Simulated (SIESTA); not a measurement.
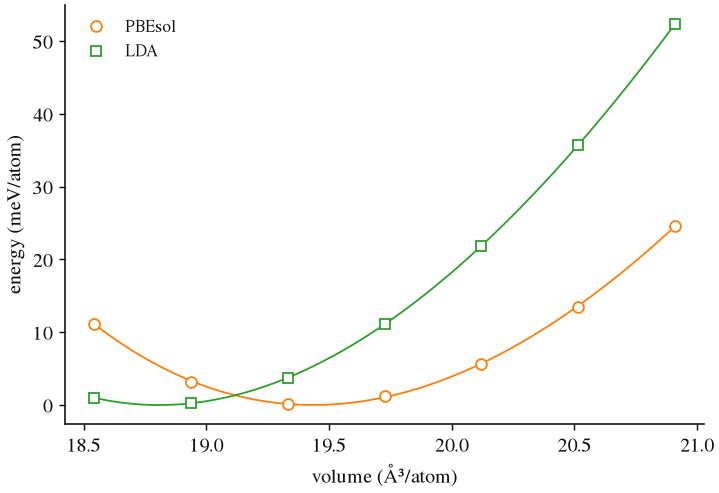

The figure shows the energy against volume, with one curve for each functional, for ZnS (space group F-43m).

Calculation (SIESTA 5.4.2): DFT in numerical atomic orbitals with pseudopotentials, no spin polarisation; energies at scaled volumes of the given cell, shape and fractions fixed, counted from the fit's minimum, third-order Birch-Murnaghan fit. All runs: no spin polarisation.

k mesh 9×9×9; occupations Fermi–Dirac; smearing width 0.05 eV; potentials PseudoDojo 0.4 standard, converted to PSML, two zetas on semicore shells.

Give the values behind the plot as a table.

PBEsol:
```csv
volume (Å³/atom),energy (meV/atom)
18.54,11.19
18.94,3.17
19.33,0.20
19.73,1.17
20.12,5.70
20.52,13.49
20.91,24.61
```

LDA:
```csv
volume (Å³/atom),energy (meV/atom)
18.54,1.01
18.94,0.25
19.33,3.76
19.73,11.07
20.12,21.86
20.52,35.73
20.91,52.33
```

Keep in mind: mulliken charges of long orbitals; short basis over semicore shells; valence orbitals made in semicore potential.

Run times: 16 timed runs behind this (inputs of 2 atoms) took 16 s to 2.5 min of wall time each (median 20 s), on one thread of Arm Neoverse V1 or Arm Neoverse V2. The hosts were shared with other jobs.
